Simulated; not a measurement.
A periodic structure is given below.

```
Fe Pt
1.0
     2.60620    0.00000    0.00000
     0.00000    2.68680    0.00000
     0.00000    0.00000    3.71728
Fe Pt
1 1
Cartesian
  1.3031 1.3434 1.8586
  0.0000 0.0000 0.0000
```

### Summarise the structure in words.

The material is FePt. Strictly the space group is Pmmm (No. 47, within 0.01 Å). It is a distorted form of a primitive tetragonal structure, space group P4/mmm (No. 123) within 0.25 Å: CuAu (L1₀) type. The cell has 2 atoms, namely 1 Fe, 1 Pt. Fe is linked to eight Pt and four Fe in a cuboctahedral arrangement (2.64 Å to Pt, 2.61 to 2.69 Å to Fe). Pt is coordinated by eight Fe and four Pt in a cuboctahedral arrangement (2.64 Å to Fe, 2.61 to 2.69 Å to Pt). The bonds build a three-dimensional framework.

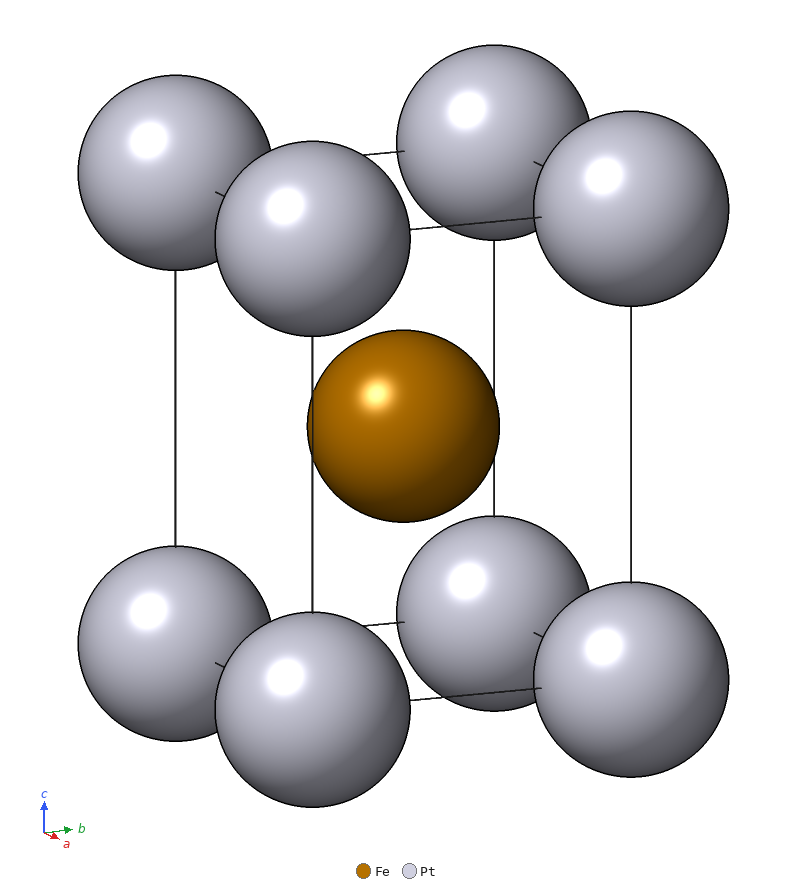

Spheres-only representation of a periodic structure, projected slightly off an axis. The unit cell is drawn as a box. Colours: iron orange, platinum light grey.

The model was built from a structure as deposited in the Crystallography Open Database. The cell was then strained or its atoms displaced on purpose. The program was used for an electronic-structure calculation on it.

At this level of theory the cell isn't at rest (compressed, at 8 GPa), so its distances can differ from those at equilibrium, the more so the softer the solid.

The PBEsol single point behind this (2 atoms in its input) took 80 s of wall time on one thread of Intel Xeon 6975P-C (Granite Rapids), with a peak memory of 1.3 GiB. Launch command: `dft run input.yaml --threads 1 --pin off --max-ram 2560MiB --backend cpu --events-out ev --progress --plain --runs-dir out`. The host was shared with other jobs. The program was a development build.
